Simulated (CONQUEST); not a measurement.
## A series of single points on W

System: W (Im-3m, 2 atoms in the cell).
Method: Kohn-Sham DFT of a periodic cell, PBE, PseudoDojo NC PBE, no spin polarisation (CONQUEST 1.3).

The 7 runs differ only in the geometry, by an even scaling of the cell at fixed fractional positions. The structure derives from an entry of the Crystallography Open Database.

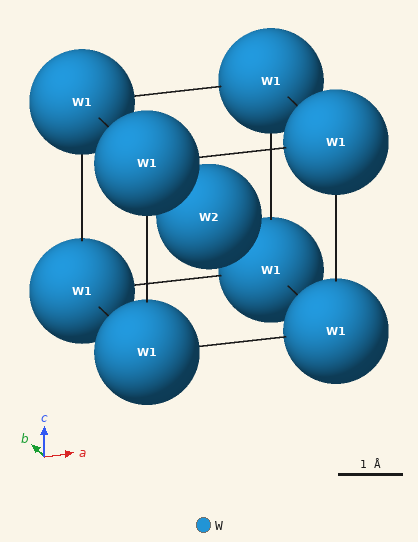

Figure 1. The structure of run 4 (spheres-only view of the cell of the calculation, seen at an oblique angle; atoms are numbered from 1 in the order of the input).

**Input of run 4**
```
IO.Title W
IO.Coordinates coords.dat
IO.FractionalAtomicCoords T
IO.Iprint 2
IO.Iprint_init 1
General.NumberOfSpecies 1
General.PseudopotentialType hamann
AtomMove.TypeOfRun static
AtomMove.FullStress T
Grid.PointsAlongX 32
Grid.PointsAlongY 32
Grid.PointsAlongZ 32
DM.SolutionMethod diagon
Diag.MPMesh T
Diag.GammaCentred T
Diag.MPMeshX 8
Diag.MPMeshY 8
Diag.MPMeshZ 8
Diag.kT 0.00183747
minE.SCTolerance 1e-6
SC.MaxIters 100
IO.AtomChargeOutput T
%block ChemicalSpeciesLabel
1 183.850 W
%endblock
```

Command:
```bash
Conquest
```

Lattice vectors (Å) and fractional positions of run 4:
```
   3.164690    0.000000    0.000000
   0.000000    3.164690    0.000000
   0.000000    0.000000    3.164690
W   0.000000  0.000000  0.000000
W   0.500000  0.500000  0.500000
```

Run 2 has the same physical settings and fractional positions; its lattice vectors (Å) are:
```
   3.121919    0.000000    0.000000
   0.000000    3.121919    0.000000
   0.000000    0.000000    3.121919
```

**Results, with one run withheld**

| run | volume per atom (Å³) | free energy per atom, from the lowest run given (meV) | pressure (GPa) |
| --- | --- | --- | --- |
| 1 | 14.897 | 140.71 | 34.23 |
| 2 | 15.214 | ? | ? |
| 3 | 15.531 | 40.13 | 17.07 |
| 4 | 15.848 | 13.60 | 9.90 |
| 5 | 16.165 | 0.51 | 3.21 |
| 6 | 16.482 | 0.00 | −2.56 |
| 7 | 16.798 | 10.37 | −7.92 |

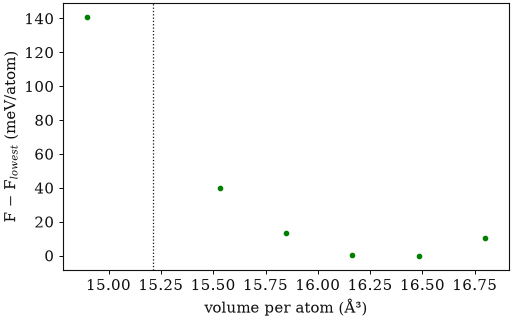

Figure 2. Free energy per atom of the runs given; the dotted line marks run 2.

Fit the runs given and predict run 2.

A cubic polynomial in V^(−2/3) (the Birch–Murnaghan form), fitted to the 6 runs given, misses them by at most 0.08 meV per atom. With x = V^(−2/3) − 0.15793 Å⁻², it reads F = 8.7673 + 7601.5 x + 1.4537e+06 x² + 1.7709e+06 x³ (meV per atom). At run 2 it gives 81.98 meV per atom, and the run itself gives 81.93. The slope of the fit gives a pressure −dF/dV of 25.26 GPa there, and the run prints 25.39 GPa. The two needn't agree exactly: the fit is approximate, and the printed stress carries an error of its own. The fit has its minimum at 16.339 Å³ per atom, where V d²F/dV² gives 303 GPa: the bulk modulus at this level, since symmetry fixes the shape and the positions.

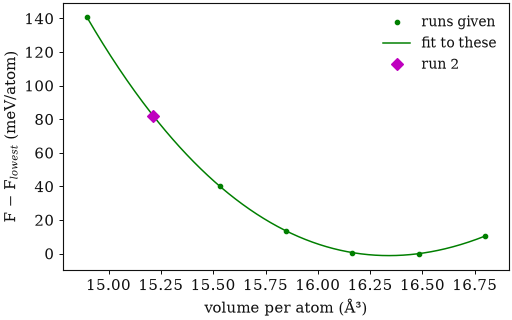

Figure 3. The fit and the withheld run.

**Some lines of the output (run 2)**
```
[...]
      Using Fermi-Dirac smearing
          Free Energy (E-TS)               :      -151.691063625823574 Ha
          DFT Total Energy                 :      -151.670513365774099 Ha
          Free Energy (E-TS)               :      -151.678909483656099 Ha
          DFT Total Energy                 :      -151.677607010874880 Ha
          Free Energy (E-TS)               :      -151.678335853073634 Ha
          DFT Total Energy                 :      -151.677971547881214 Ha
          Free Energy (E-TS)               :      -151.678325651757859 Ha
          DFT Total Energy                 :      -151.677977252836399 Ha
          Free Energy (E-TS)               :      -151.678325530067667 Ha
          DFT Total Energy                 :      -151.677977134209414 Ha
      | Free Energy as E-TS      =      -151.678325530067667 Ha
      |* DFT total energy        =      -151.677977134209414 Ha
    force: Average pressure:     25.39141266 GPa
```

Notes: Spin–orbit coupling is left out, which matters for W. With a small basis of atomic orbitals these values can differ much from converged plane-wave results.

Timing: 7 timed runs behind this (PBE equation of state) took 75 s to 1.7 min of wall time each (median 81 s), on one thread of Intel Xeon Platinum 8488C (Sapphire Rapids). The hosts were shared, so the times are rough.
